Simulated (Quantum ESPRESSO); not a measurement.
# CaF2 (Fluorite) (P1) in Quantum ESPRESSO: convergence with smearing width

Aim: find how far smearing width must go before the results for CaF2 (Fluorite) settle, at PBE. This setting moves, with any that are tied to it; all else stays.

Everything below comes from runs of Quantum ESPRESSO 7.5. Logs are shortened: lines on timing, memory, paths and dates and some standing lists are left out, and cuts for length are marked.

### Step 1. The cell of the first run

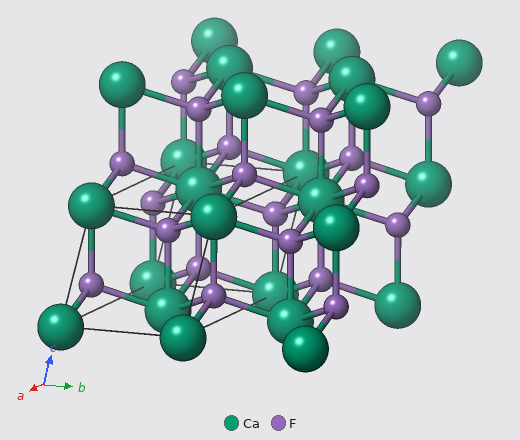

The structure, seen slightly off an axis (calcium teal, fluorine purple).

The cell isn't the ideal one: atoms moved at random, drawn with an rms of 0.02 Å.

### Step 2. With smearing width 0.5 eV

File pw.in:

```
&CONTROL
  calculation = 'scf'
  prefix = 'pwscf'
  outdir = './tmp'
  pseudo_dir = './pseudo'
  tprnfor = .true.
  tstress = .true.
  disk_io = 'nowf'
/
&SYSTEM
  ibrav = 0
  nat = 3
  ntyp = 2
  ecutwfc = 70
  nbnd = 19
  occupations = 'smearing'
  smearing = 'mv'
  degauss = 0.03674932
/
&ELECTRONS
  conv_thr = 6d-10
  electron_maxstep = 120
  mixing_beta = 0.5
/
ATOMIC_SPECIES
Ca    40.0780 20_Ca_10_2.3_2.7_pbe_n_v1.0.upf
F     18.9984 09_F_7_1.5_1.5_pbe_n_v1.0.upf
CELL_PARAMETERS angstrom
   0.0000000000    2.7310000000    2.7310000000
   2.7310000000    0.0000000000    2.7310000000
   2.7310000000    2.7310000000    0.0000000000
ATOMIC_POSITIONS crystal
Ca    -0.0055320000    0.0011720000    0.0040480000
F      0.7481310000    0.7526110000    0.7527130000
F      0.2539390000    0.2471740000    0.2501280000
K_POINTS automatic
7 7 7 0 0 0
```

Potentials or basis: SPMS 1.0 PBE.

Launch:

```bash
$ OMP_NUM_THREADS=1 pw.x -in pw.in > pw.out
```

It took 2.3 min on 1 thread of Arm Neoverse V1, shared host; peak memory 0.18 GiB.

What came out:

- Free energy: -2403.1400 eV
- Largest force: 0.124 eV/Å
- Band gap on the k mesh: 7.36 eV, indirect (least direct gap 7.59 eV)

### Step 3. With smearing width 0.3 eV

pw.in, as its differences from that of step 2:

```diff
@@ -17,3 +17,3 @@
   smearing = 'mv'
-  degauss = 0.03674932
+  degauss = 0.02204959
 /
```

Potentials or basis: SPMS 1.0 PBE.

Launch:

```bash
$ OMP_NUM_THREADS=1 pw.x -in pw.in > pw.out
```

It took 2.3 min on 1 thread of Arm Neoverse V1, shared host; peak memory 0.18 GiB.

What came out:

- Free energy: -2403.1400 eV
- Largest force: 0.124 eV/Å
- Band gap on the k mesh: 7.36 eV, indirect (least direct gap 7.59 eV)

### Step 4. With smearing width 0.2 eV

pw.in, as its differences from that of step 3:

```diff
@@ -17,3 +17,3 @@
   smearing = 'mv'
-  degauss = 0.02204959
+  degauss = 0.01469973
 /
```

Launch:

```bash
$ OMP_NUM_THREADS=1 pw.x -in pw.in > pw.out
```

Run time: 2.3 min. Hardware: 1 thread of Arm Neoverse V1, shared host; peak memory 0.18 GiB.

Results:

* Free energy: -2403.1400 eV
* Largest force: 0.124 eV/Å
* Band gap on the k mesh: 7.36 eV, indirect (least direct gap 7.59 eV)

### Step 5. With smearing width 0.136 eV

pw.in, as its differences from that of step 4:

```diff
@@ -17,3 +17,3 @@
   smearing = 'mv'
-  degauss = 0.01469973
+  degauss = 0.00999582
 /
```

Launch:

```bash
$ OMP_NUM_THREADS=1 pw.x -in pw.in > pw.out
```

It took 2.3 min on 1 thread of Arm Neoverse V1, shared host; peak memory 0.18 GiB.

What came out:

| Property | Result |
| --- | --- |
| Free energy | -2403.1400 eV |
| Largest force | 0.124 eV/Å |
| Band gap on the k mesh | 7.36 eV, indirect (least direct gap 7.59 eV) |

### Step 6. With smearing width 0.1 eV

pw.in, as its differences from that of step 5:

```diff
@@ -17,3 +17,3 @@
   smearing = 'mv'
-  degauss = 0.00999582
+  degauss = 0.00734986
 /
```

Potentials or basis: SPMS 1.0 PBE.

Launch:

```bash
$ OMP_NUM_THREADS=1 pw.x -in pw.in > pw.out
```

It took 2.3 min on 1 thread of Arm Neoverse V1, shared host; peak memory 0.18 GiB.

It converged, with:

| Quantity | Value |
| --- | --- |
| Free energy | -2403.1400 eV |
| Largest force | 0.124 eV/Å |
| Band gap on the k mesh | 7.36 eV, indirect (least direct gap 7.59 eV) |

### Step 7. With smearing width 0.05 eV

pw.in, as its differences from that of step 6:

```diff
@@ -17,3 +17,3 @@
   smearing = 'mv'
-  degauss = 0.00734986
+  degauss = 0.00367493
 /
```

Launch:

```bash
$ OMP_NUM_THREADS=1 pw.x -in pw.in > pw.out
```

It took 2.3 min on 1 thread of Arm Neoverse V1, shared host; peak memory 0.18 GiB.

Results (log left out):

* Free energy: -2403.1400 eV
* Largest force: 0.124 eV/Å
* Band gap on the k mesh: 7.36 eV, indirect (least direct gap 7.59 eV)

### Step 8. With smearing width 0.025 eV

pw.in, as its differences from that of step 7:

```diff
@@ -17,3 +17,3 @@
   smearing = 'mv'
-  degauss = 0.00367493
+  degauss = 0.00183747
 /
```

Launch:

```bash
$ OMP_NUM_THREADS=1 pw.x -in pw.in > pw.out
```

Run time: 2.3 min. Hardware: 1 thread of Arm Neoverse V1, shared host; peak memory 0.18 GiB.

It converged, with:

| Property | Result |
| --- | --- |
| Free energy | -2403.1400 eV |
| Largest force | 0.124 eV/Å |
| Band gap on the k mesh | 7.36 eV, indirect (least direct gap 7.59 eV) |

### Step 9. With smearing width 0.01 eV

pw.in, as its differences from that of step 8:

```diff
@@ -17,3 +17,3 @@
   smearing = 'mv'
-  degauss = 0.00183747
+  degauss = 0.00073499
 /
```

Potentials or basis: SPMS 1.0 PBE.

Launch:

```bash
$ OMP_NUM_THREADS=1 pw.x -in pw.in > pw.out
```

pw.out:

```text
This program is part of the open-source Quantum ESPRESSO suite
     for quantum simulation of materials; please cite
[... 6 lines left out ...]
     --------------------
     sticks:   dense  smooth     PW     G-vecs:    dense   smooth      PW
     Sum        1039    1039    313                21883    21883    3527

     Using Slab Decomposition

     bravais-lattice index     =            0
     lattice parameter (alat)  =       7.2985  a.u.
     unit-cell volume          =     274.9107 (a.u.)^3
     number of atoms/cell      =            3
     number of atomic types    =            2
     number of electrons       =        24.00
     number of Kohn-Sham states=           19
     kinetic-energy cutoff     =      70.0000  Ry
     charge density cutoff     =     280.0000  Ry
     scf convergence threshold =      6.0E-10
     mixing beta               =       0.5000
     number of iterations used =            8  plain     mixing
     Exchange-correlation= PBE
                           (   1   4   3   4   0   0   0)

     celldm(1)=   7.298533  celldm(2)=   0.000000  celldm(3)=   0.000000
     celldm(4)=   0.000000  celldm(5)=   0.000000  celldm(6)=   0.000000

     crystal axes: (cart. coord. in units of alat)
               a(1) = (   0.000000   0.707107   0.707107 )
               a(2) = (   0.707107   0.000000   0.707107 )
               a(3) = (   0.707107   0.707107   0.000000 )

     reciprocal axes: (cart. coord. in units 2 pi/alat)
               b(1) = ( -0.707107  0.707107  0.707107 )
               b(2) = (  0.707107 -0.707107  0.707107 )
               b(3) = (  0.707107  0.707107 -0.707107 )

     PseudoPot. # 1 for Ca read from file:
     20_Ca_10_2.3_2.7_pbe_n_v1.0.upf
     Pseudo is Norm-conserving + core correction, Zval = 10.0
     Generated using ONCVPSP code by D. R. Hamann
     Using radial grid of 1752 points,  6 beta functions with:
                l(1) =   0
                l(2) =   0
                l(3) =   1
                l(4) =   1
                l(5) =   2
                l(6) =   2

     PseudoPot. # 2 for F  read from file:
     09_F_7_1.5_1.5_pbe_n_v1.0.upf
     Pseudo is Norm-conserving + core correction, Zval =  7.0
     Generated using ONCVPSP code by D. R. Hamann
     Using radial grid of  834 points,  5 beta functions with:
                l(1) =   0
                l(2) =   0
                l(3) =   1
                l(4) =   1
                l(5) =   2

     atomic species   valence    mass     pseudopotential
     Ca               10.00    40.07800     Ca( 1.00)
     F                 7.00    18.99840     F ( 1.00)

     No symmetry found

   Cartesian axes

     site n.     atom                  positions (alat units)
         1        Ca     tau(   1) = (   0.0036911  -0.0010493  -0.0030830  )
         2        F      tau(   2) = (   1.0644248   1.0612570   1.0611848  )
         3        F      tau(   3) = (   0.3516456   0.3564292   0.3543404  )

     number of k points=   172  Marzari-Vanderbilt smearing, width (Ry)=  0.0007

     Number of k-points >= 100: set verbosity='high' to print them.

     Dense  grid:    21883 G-vectors     FFT dimensions: (  40,  40,  40)

     Initial potential from superposition of free atoms

     starting charge      23.9951, renormalised to      24.0000
     Starting wfcs are   13 randomized atomic wfcs +    6 random wfcs

     Self-consistent Calculation

     iteration #  1     ecut=    70.00 Ry     beta= 0.50
     Davidson diagonalization with overlap
     ethr =  1.00E-02,  avg # of iterations =  7.1

     total energy              =    -176.53346686 Ry
     estimated scf accuracy    <       0.31748015 Ry

     iteration #  2     ecut=    70.00 Ry     beta= 0.50
     Davidson diagonalization with overlap
     ethr =  1.32E-03,  avg # of iterations =  2.1

     total energy              =    -176.61877539 Ry
     estimated scf accuracy    <       0.04638014 Ry

     iteration #  3     ecut=    70.00 Ry     beta= 0.50
     Davidson diagonalization with overlap
     ethr =  1.93E-04,  avg # of iterations =  2.3

     total energy              =    -176.62721241 Ry
     estimated scf accuracy    <       0.00421932 Ry

     iteration #  4     ecut=    70.00 Ry     beta= 0.50
     Davidson diagonalization with overlap
     ethr =  1.76E-05,  avg # of iterations =  2.4

     total energy              =    -176.62752389 Ry
     estimated scf accuracy    <       0.00006003 Ry

     iteration #  5     ecut=    70.00 Ry     beta= 0.50
     Davidson diagonalization with overlap
     ethr =  2.50E-07,  avg # of iterations =  3.1

     total energy              =    -176.62753084 Ry
     estimated scf accuracy    <       0.00001158 Ry

     iteration #  6     ecut=    70.00 Ry     beta= 0.50
     Davidson diagonalization with overlap
     ethr =  4.82E-08,  avg # of iterations =  2.0

     total energy              =    -176.62753308 Ry
     estimated scf accuracy    <       0.00000696 Ry

     iteration #  7     ecut=    70.00 Ry     beta= 0.50
     Davidson diagonalization with overlap
     ethr =  2.90E-08,  avg # of iterations =  2.0

     total energy              =    -176.62753388 Ry
     estimated scf accuracy    <       0.00000014 Ry

     iteration #  8     ecut=    70.00 Ry     beta= 0.50
     Davidson diagonalization with overlap
     ethr =  5.96E-10,  avg # of iterations =  2.0

     total energy              =    -176.62753391 Ry
     estimated scf accuracy    <          2.2E-09 Ry

     iteration #  9     ecut=    70.00 Ry     beta= 0.50
     Davidson diagonalization with overlap
     ethr =  9.33E-12,  avg # of iterations =  2.0

     total energy              =    -176.62753391 Ry
     estimated scf accuracy    <          1.1E-09 Ry

     iteration # 10     ecut=    70.00 Ry     beta= 0.50
     Davidson diagonalization with overlap
     ethr =  4.56E-12,  avg # of iterations =  2.0

     End of self-consistent calculation

     Number of k-points >= 100: set verbosity='high' to print the bands.

     the Fermi energy is     7.1623 ev

!    total energy              =    -176.62753391 Ry
     estimated scf accuracy    <          1.1E-10 Ry
     smearing contrib. (-TS)   =       0.00000000 Ry
     internal energy E=F+TS    =    -176.62753391 Ry

     The total energy is F=E-TS. E is the sum of the following terms:
     one-electron contribution =     -64.16503604 Ry
     hartree contribution      =      44.79276798 Ry
     xc contribution           =     -37.20930525 Ry
     ewald contribution        =    -120.04596060 Ry

     convergence has been achieved in  10 iterations

     Forces acting on atoms (cartesian axes, Ry/au):

     atom    1 type  1   force =    -0.00185198    0.00193563    0.00255657
     atom    2 type  2   force =    -0.00215251    0.00030611   -0.00106954
     atom    3 type  2   force =     0.00400449   -0.00224174   -0.00148703

     Total force =     0.006546     Total SCF correction =     0.000001

     Computing stress (Cartesian axis) and pressure

          total   stress  (Ry/bohr**3)                   (kbar)     P=       11.20
   0.00007670  -0.00000133  -0.00000673           11.28       -0.20       -0.99
  -0.00000133   0.00007595   0.00001554           -0.20       11.17        2.29
  -0.00000673   0.00001554   0.00007567           -0.99        2.29       11.13

=------------------------------------------------------------------------------=
   JOB DONE.
=------------------------------------------------------------------------------=
```

Wall time 2.3 min (1 thread of Arm Neoverse V1, shared host); peak memory 0.18 GiB.

Results:

- Free energy: -2403.1400 eV
- Largest force: 0.124 eV/Å
- Band gap on the k mesh: 7.36 eV, indirect (least direct gap 7.59 eV)

### Step 10. Summary

| smearing width | energy less the tightest run, at zero smearing (meV/atom) | SCF cycles | CPU time (s) | peak memory (GiB) |
| --- | --- | --- | --- | --- |
| 0.5 eV | 0.00 | 10 | 140 | 0.18 |
| 0.3 eV | 0.00 | 10 | 140 | 0.18 |
| 0.2 eV | 0.00 | 10 | 140 | 0.18 |
| 0.136 eV | 0.00 | 10 | 140 | 0.18 |
| 0.1 eV | 0.00 | 10 | 140 | 0.18 |
| 0.05 eV | 0.00 | 10 | 140 | 0.18 |
| 0.025 eV | 0.00 | 10 | 140 | 0.18 |
| 0.01 eV | 0.00 | 10 | 140 | 0.18 |

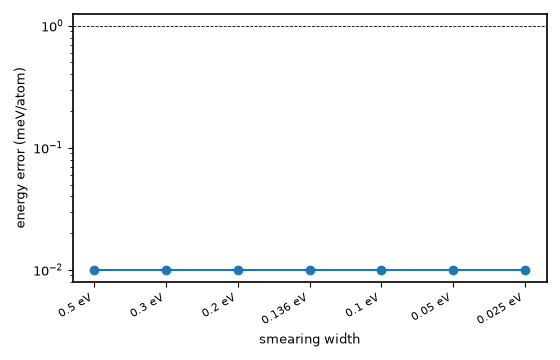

Size of the energy error against the tightest run, which is left out; errors under 0.01 meV/atom are drawn at 0.01, and the dashed line marks 1 meV/atom.

Against the tightest run, the energy stays within 1 meV/atom from 0.5 eV on. The tightest run that finished is the yardstick and may itself not be fully converged.

Caveats: this smearing can shift energies of a crystal with a gap; an odd mesh through Γ misses points on the zone boundary, where band edges often lie.
